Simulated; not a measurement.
**A point defect in HfO2: densities and their changes**

Supercell: a = 8.74 Å, b = 8.74 Å, c = 8.74 Å, α = 108.93°, β = 107.56°, γ = 111.95°.

Level of theory: DFT PBE, scalar-relativistic, plane waves, PAW.

Core electrons are frozen (PAW), so the maps are meaningful between the atoms, not at the nuclei.

## 1. The defect

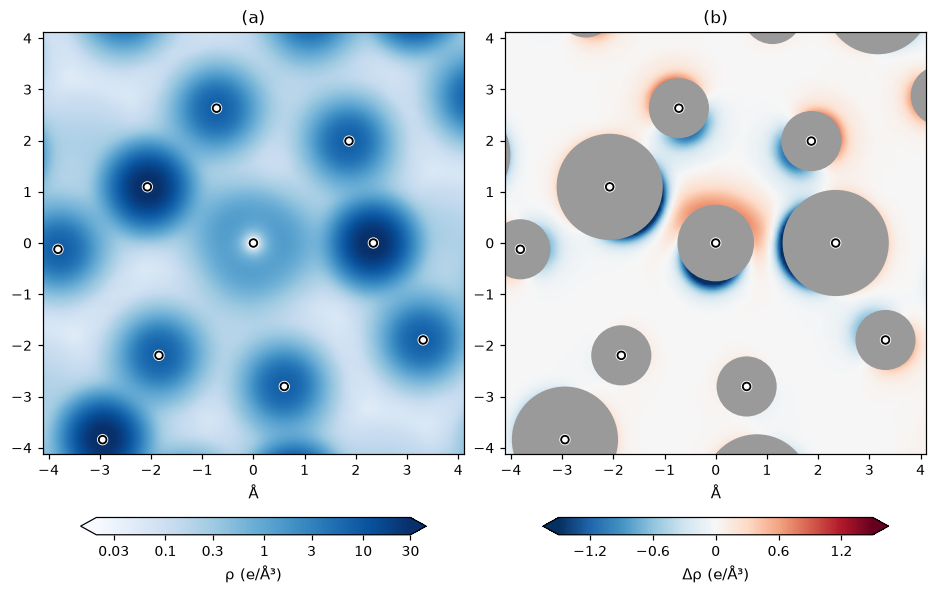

A point defect in HfO2, in a 48-site supercell (relaxed): (a) valence pseudo-density and (b) its difference from the perfect crystal, on a plane through the defect site (centre) and two of its neighbours; periodic copies of the defect may show near the edges. Circles mark nuclei; grey discs cover the cores in (b).

Host space group P2_12_12; k mesh 2×2×2, Gaussian smearing of 0.05 eV; spin-polarised. The host cell comes from a database of computed structures, not from a measurement. Periodic copies of the defect are only 8.7 Å apart, so its states may overlap. The defect started at one place with small seeded moments; other sites and spin states weren't tried.

Q: Which defect is it: interstitial Li, S on an oxygen site or interstitial H?

A: S on an oxygen site: the site holds an atom whose density differs from that of its host twins. Counted by group, the number of valence electrons is unchanged (the map also holds the semicore shells that the PAW files keep).

## 2. States near the Fermi level

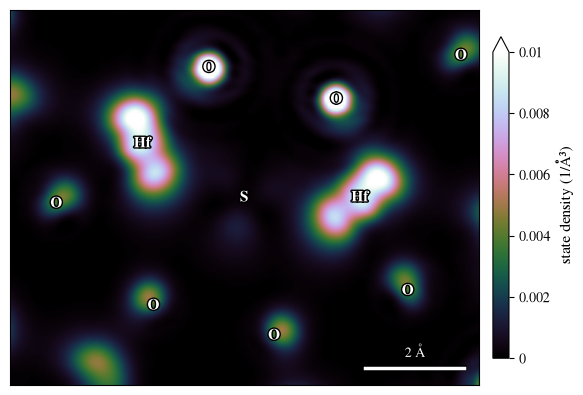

S on an oxygen site in HfO2 (48-site supercell, relaxed). Density of the Kohn–Sham states between +1.38 and +1.99 eV from the Fermi level (set midway between the highest filled and lowest empty level), scaled to one electron: a map on a plane through the defect site (centre) and two of its neighbours; periodic copies of the defect may show near the edges.

Q: Is this a localised defect state, and where does it sit?

A: The summed density of these states is spread over much of the cell: about 40 % lies on the 15 atoms within 2.9 Å of the site, out of 48.
- Shares are sums over atomic cells sized by the Bader volumes.
- Projected on a minimal set of atomic orbitals, a measure other than the cells, its character is Hf 5d (85 %) and O 2p (10 %).
- The window holds 2.5 one-electron states a cell.
- The perfect supercell's gap on this k mesh is 3.9 eV (semilocal functionals narrow gaps, and a coarse mesh can miss the band edges).

## 3. Another window

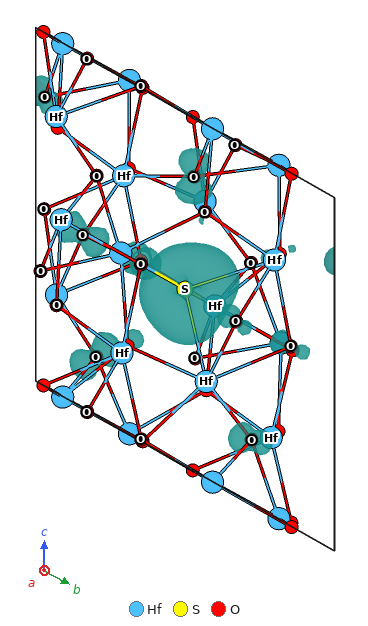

*S on an oxygen site in HfO2 (48-site supercell, relaxed). Density of the Kohn–Sham states between −1.99 and −1.38 eV from the Fermi level (set midway between the highest filled and lowest empty level), scaled to one electron: teal surface at 0.03 1/Å³, in the supercell (defect at the centre) seen along the a axis.*

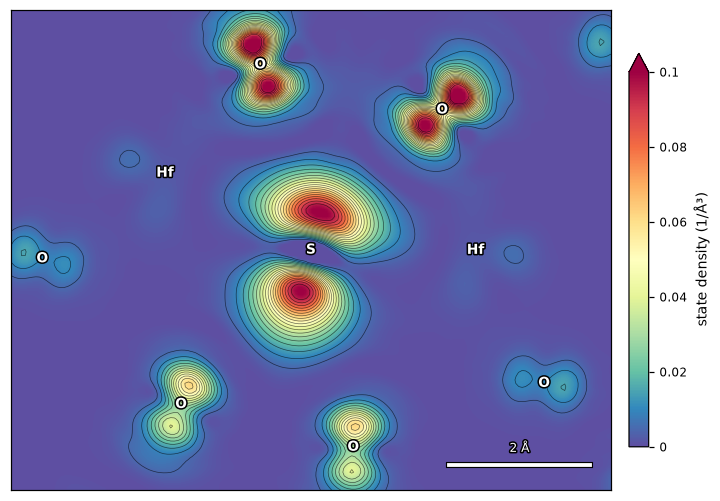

The same field as a map on a plane through the defect site (centre) and two of its neighbours; periodic copies of the defect may show near the edges.

Q: Describe this state.

A: The summed density of these states is localised: about 70 % of it stands above the even share that like atoms far from the site hold, and about 80 % lies on the 15 atoms within 2.9 Å of the site, out of 48. The largest shares are on the S atom at the site (40 %) and four O atoms 2.7 Å from the site (20 % together).
- Shares are sums over atomic cells sized by the Bader volumes.
- Projected on a minimal set of atomic orbitals, a measure other than the cells, its character is O 2p (50 %), S 3p (40 %) and Hf 5d (10 %).
- The window holds 4 spin-orbitals, filled.
- The perfect supercell's gap on this k mesh is 3.9 eV (semilocal functionals narrow gaps, and a coarse mesh can miss the band edges).

## 4. Changing the charge

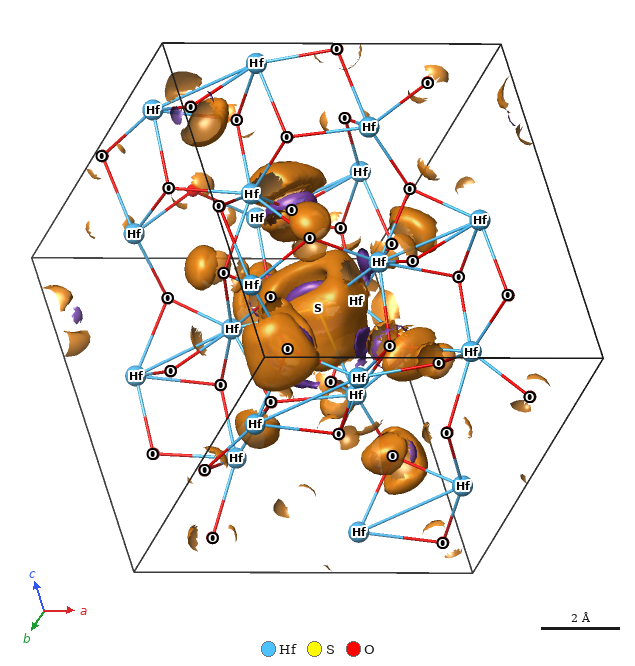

*S on an oxygen site in HfO2 (48-site supercell, charge +1 at the neutral defect's positions). Change of density from the neutral defect, for each electron removed, positive where density is lost: orange surfaces at +0.005 and purple ones at −0.005 1/Å³, in the supercell (defect at the centre) seen at an oblique angle (the regions close to the nuclei are left out). Cores are masked to 1.0 Å (Hf), 0.7 Å (S) and 0.6 Å (O).*

Host space group P2_12_12; k mesh 2×2×2, Gaussian smearing of 0.05 eV; spin-polarised; the charge is compensated by a uniform background, with no correction for the cell's size. The host cell comes from a database of computed structures, not from a measurement. Periodic copies of the defect are only 8.7 Å apart, so its states may overlap. The defect started at one place with small seeded moments; other sites and spin states weren't tried.

Q: Does the defect hold the charge?

A: The map is the change of the whole density, so it holds the host's screening as well as the carrier: about 20 % of it stands above the even share that like atoms far from the site hold, and about 50 % lies on the 15 atoms within 2.9 Å of the site, out of 48. The largest shares are on the S atom at the site (20 %).
- Shares are sums over atomic cells sized by the Bader volumes.
- The moment goes from 0.0 to 1.0 μB.
- The moment changes by about one μB, so the electron removed is of one spin; this alone doesn't say whether it belongs to the defect or to a host band.

Cost: 5 timed runs behind this (inputs of 48 atoms) took 41 s to 20 min of wall time each (median 8.4 min), on 4 threads of Arm Neoverse N1. Launch command: `dft run input.yaml --threads 4 --pin off --max-ram 10240MiB --backend cpu --events-out ev --progress --plain --runs-dir out`. The machines were shared with other jobs. The program was a development build.
